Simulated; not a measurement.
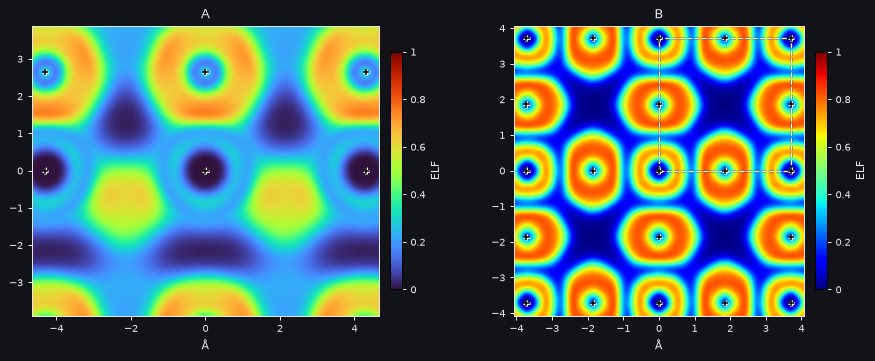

The ELF of 2 systems, each on a plane through atoms (crosses mark nuclei in the plane).

All numbers below come from an electronic-structure code, DFT, PBE, plane waves, PAW.

System 1: InAs, the (100) plane of the conventional cell. Space group P6₃mc; started from the wurtzite prototype, which need not be the ambient phase.

```cif
data_structure
_symmetry_space_group_name_H-M 'P 1'
_symmetry_Int_Tables_number 1
_cell_length_a 4.3121
_cell_length_b 4.3121
_cell_length_c 7.0792
_cell_angle_alpha 90.000
_cell_angle_beta 90.000
_cell_angle_gamma 120.000
_cell_volume 113.99
loop_
_atom_site_label
_atom_site_type_symbol
_atom_site_fract_x
_atom_site_fract_y
_atom_site_fract_z
_atom_site_occupancy
In1 In 0.33333 0.66667 0.00023 1
In2 In 0.66667 0.33333 0.50023 1
As1 As 0.33333 0.66667 0.37477 1
As2 As 0.66667 0.33333 0.87477 1
```

System 2: WO₃, the (100) plane of the conventional cell. Space group Pm-3m; a structure from a database of computed crystals, not necessarily the ambient phase; started from the database structure prototype, which need not be the ambient phase; changed on purpose from its base cell (hydrostatic strain -2.1%); computed pressure about 24 GPa in this cell.

> Which map belongs to which system?

Panel A is system 1, InAs: the plane holds In and As. In–As (2.65 Å): the ELF peaks at about 0.75 between the atoms. Panel B is system 2, WO₃: the plane holds W and O. W–O (1.86 Å): the ELF peaks at about 0.85 in the valence shell of O, 0.6 Å from its nucleus, and drops to about 0.25 between the two atoms.

Time and hardware: of two timed runs behind this (PBE single point; inputs of 4 atoms), the shorter took 0.76 s of wall time and the longer 4.2 s, on 4 threads of Intel Xeon Platinum 8259CL (Skylake/Cascade Lake) or Intel Xeon Platinum 8488C (Sapphire Rapids). Launch command: `dft run input.yaml --threads 4 --pin off --max-ram 4608MiB --backend cpu --events-out ev --progress --plain --runs-dir out`. The hosts were shared, and the program was a development build.
